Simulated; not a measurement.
A periodic structure is given below.

```yaml
crystal:
  lattice:
    - [4.80003, 0.00000, 0.00000]
    - [0.00000, 4.80003, 0.00000]
    - [0.00000, 0.00000, 3.17549]
  atoms:
    - { symbol: Zn, position: [0.00000, 0.00000, 0.00000] }
    - { symbol: Zn, position: [0.50000, 0.50000, 0.50000] }
    - { symbol: F, position: [0.30438, 0.30438, 0.00000] }
    - { symbol: F, position: [0.19562, 0.80438, 0.50000] }
    - { symbol: F, position: [0.69562, 0.69562, 0.00000] }
    - { symbol: F, position: [0.80438, 0.19562, 0.50000] }
```

Question: Interpret the file: composition, symmetry and coordination.

Answer: The solid is ZnF2. It takes space group P4_2/mnm (No. 136) on a primitive tetragonal lattice. Prototype: rutile. The cell has 6 atoms, namely 2 Zn, 4 F. Around each Zn lie six F in a distorted octahedral arrangement at 2.07 Å. Around each F lie three Zn at 2.07 Å. The bonds build a three-dimensional framework.

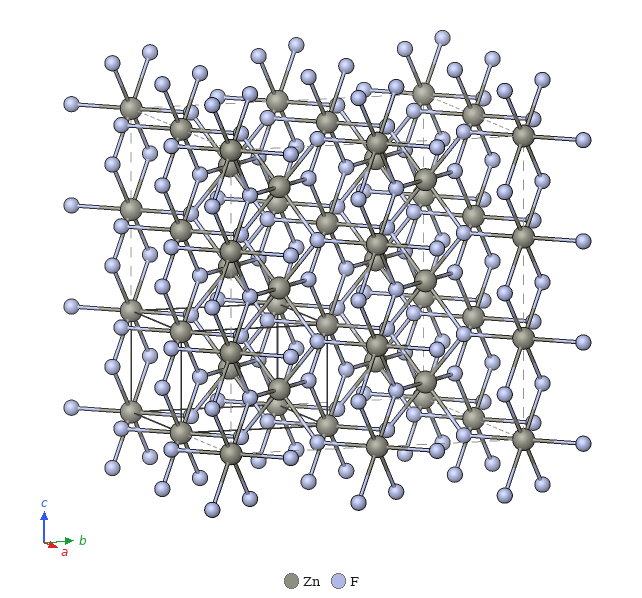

We look at a ball-and-stick model of the crystal slightly off an axis. One conventional unit cell is drawn solid; the view covers 2×2×3 cells. A few atoms beyond the faces are included.

The model was built from a structure as deposited in the Crystallography Open Database. Earlier steps of the study, as a rule a relaxation of our own, may have changed the cell and positions, so they can lie some per cent off the listed ones. It was run through an electronic-structure code as a DFT input.

A run of the calculation behind this (6 atoms in its input, 2 SCF iterations) took 4 s of wall time on one thread of Intel Xeon Platinum 8488C (Sapphire Rapids). Command: `dft run input.yaml --threads 1 --pin off --max-ram 2560MiB --backend cpu --events-out ev --progress --plain --runs-dir out`. The host was shared, and the program was a development build.
